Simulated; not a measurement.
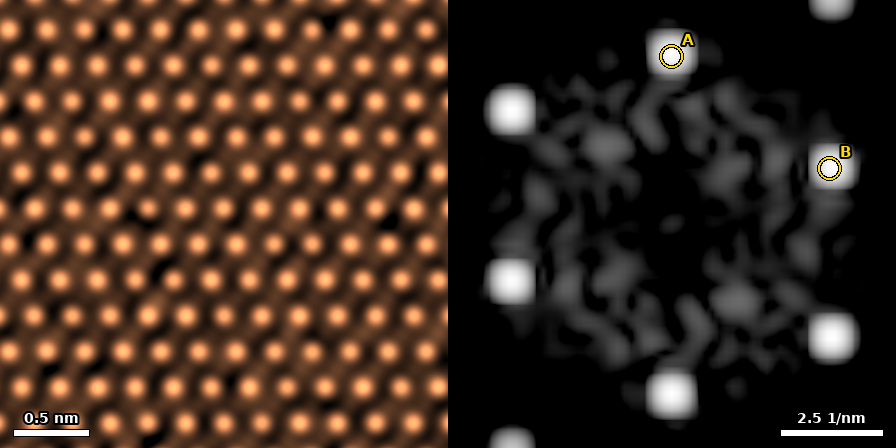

HAADF-like image of a crystal. Simulated incoherent Z contrast: every atom adds Z^1.7 spread by a probe of 1.04 Å full width; channelling and multiple scattering are left out. The probe carries 25 % of its weight in a tail 2.5 times as wide. The display is stretched by a gamma of 0.8; percentages refer to the linear signal. The speckle of an amorphous layer was added.

The right panel is the modulus of the image's Fourier transform on a logarithmic scale.

> Which lattice spacings do the marked spots stand for, and what angle do A and B enclose?

A: 2.4 Å, B: 2.4 Å; A and B enclose about 71°.

The crystal is CrN (Fm-3m, No. 225) along [110]; the spots are (-1 1 1) and (-1 1 -1). Structure used: the input geometry of a calculation.

The run behind this (4 atoms in its input) took 7 s on 2 threads (processor not recorded). The program was a development build.
